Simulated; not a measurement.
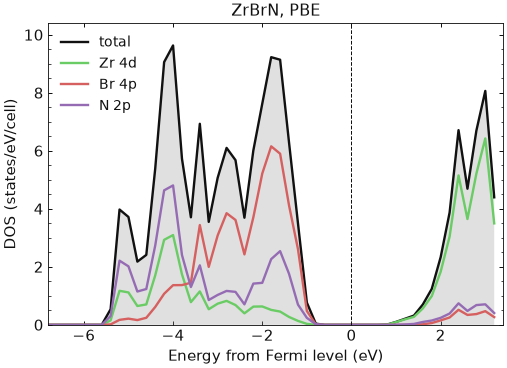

Density of states. Energies are counted from the Fermi level. The partial curves are projected on Löwdin-orthogonalised atomic shells.

Calculation on ZrBrN, space group Pmmn, 6 atoms in the cell.

Method: DFT, PBE, PAW with the program's default frozen-core files, scalar-relativistic, no spin polarisation, 6×5×3 k mesh, Fermi-Dirac smearing of 0.01 eV.

> Is there a gap at the Fermi level, and how wide?

There is a gap; over the k points computed it is 1.61 eV.

> How wide is the upper valence band?

The upper group of valence states starts about 4.6 eV under the valence-band top (which lies at −0.8 eV on this axis), with a gap beneath it; it holds about 24 electrons a cell.

The atoms aren't at rest in this cell (largest force 2.0 eV/Å), so the relaxed material can differ.

Cost: the run behind this (6 atoms in its input) needed 60 s (wall time) on 2 threads (processor not recorded). The program was a development build.
